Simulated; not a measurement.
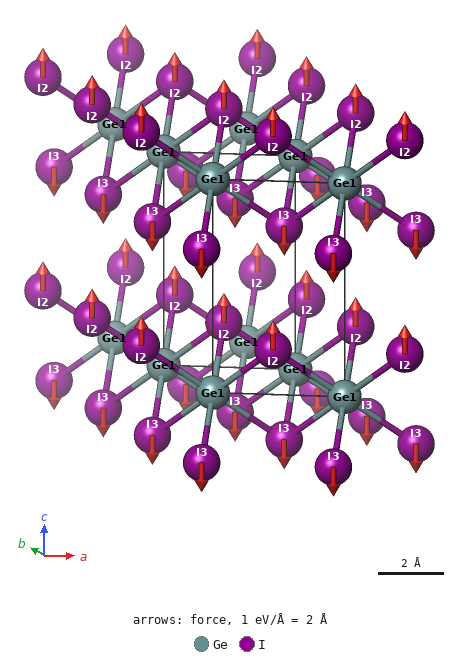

Starting geometry of solid GeI$_{2}$ (built on the measured structure type) with the computed forces as red arrows. A ball-and-stick model of the cell of the calculation, repeated 1 × 2 × 1 with one cell outlined, seen slightly off an axis.

Level of theory: DFT, PBE-D3(BJ), plane waves, PAW. Set-up: plane-wave cutoff 420 eV; k-point mesh 6 × 6 × 4; occupations fermi dirac; smearing width 0.02 eV; no spin polarisation; cell and atoms relaxed; force threshold 0.005 eV/Å.

### Is this structure relaxed? If not, where do the atoms go?

It isn't relaxed: the largest force vector, on I atoms, is 0.47 eV/Å. The atoms end up moving mostly along the starting forces (cosine between the two patterns 1.00). Over 3 accepted moves (4 points after the start) the energy falls by 18.7 meV per atom. Largest force component: 0.47 eV/Å at the start, 0.00015 eV/Å at the end. The pressure goes from 2.46 to −0.01 GPa. The SCF was repeated once at an unchanged geometry on a basis and grid sized afresh for the cell, which shifted the energy by 0.2 meV per atom at most. The largest moves relative to the cell, 0.042 Å, are those of I2 and I3. I3 goes along −c. Ge stays in place. The drawn cell changes as follows: a = b 4.130 → 4.215 Å (+2.0 %), c 6.790 → 6.850 Å (+0.9 %); the volume changes by +5.1 %. Near-neighbour distances that change, for instance: Ge1–I2 2.927 → 3.000 Å. The space group stays P-3m1 (No. 164). The run took about 11 core-seconds on a shared host.
